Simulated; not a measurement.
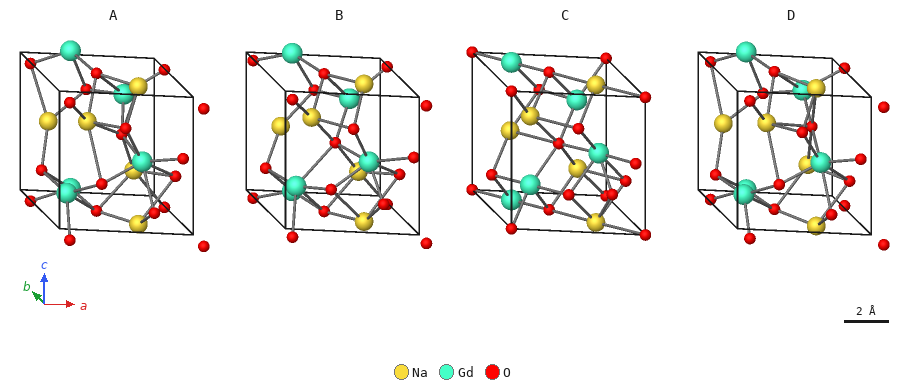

4 geometries from one relaxation of a defect cell of composition NaGdO2, in shuffled order. Style: ball-and-stick. Shown: the cell of the calculation (origin shifted), from a free direction.

Atoms near the defect were shaken at random by about 0.04 Å in each direction, so part of the fall in energy undoes that.

Level of theory: DFT r2SCAN, scalar-relativistic, plane waves, PAW. Settings: plane-wave cutoff 500 eV; k-point mesh 2 × 2 × 2; occupations gaussian; smearing width 0.02 eV; mesh shifted by (0.5, 0.5, 0.5); collinear spin; atoms relaxed in a fixed cell; force threshold 0.03 eV/Å; at most 40 steps.

Question: Put them in the order of the run, from the start to the converged end.

Answer: C, B, A, D. They are steps 0, 4, 8, 13, at +7.279 eV per cell of the calculation, +1.997 eV per cell of the calculation, +0.356 eV per cell of the calculation relative to the last. The atom that moves furthest is an O atom (1.47 Å roughly along [3 0 2]). By element the largest moves are O 1.47 Å, Gd 0.72 Å, Na 0.67 Å. The cell stays as it was. Among the contacts that change: Gd–O 2.345 → 4.390 Å, Na–O 2.952 → 4.569 Å, Na–O 4.013 → 2.426 Å, Gd–O 3.873 → 2.474 Å. New near contacts form, among them: Gd–O (3.62 → 2.30 Å), Gd–O (3.87 → 2.47 Å), Na–O (4.01 → 2.43 Å). Near contacts open, among them: Gd–O (2.34 → 4.39 Å), Na–O (2.31 → 3.19 Å), Na–O (2.34 → 3.16 Å). Among the angles between lasting bonds that change: Gd–O–Gd 96.3° → 179.5°, Na–O–Na 119.7° → 179.6°, O–Gd–O 164.5° → 105.0°. After 12 accepted moves (13 points after the start) the energy has fallen by 7.279 eV per cell of the calculation. The largest force component goes from 3.6 to 0.011 eV/Å. 1 step only repeated the SCF at the same geometry. The run took 3 min on 8 threads of Arm Neoverse V2, on a shared host, peak memory 1.7 GiB.

Limits of the set-up: the periodic images lie only 6.2 Å apart, so the values are limited by the cell's size.
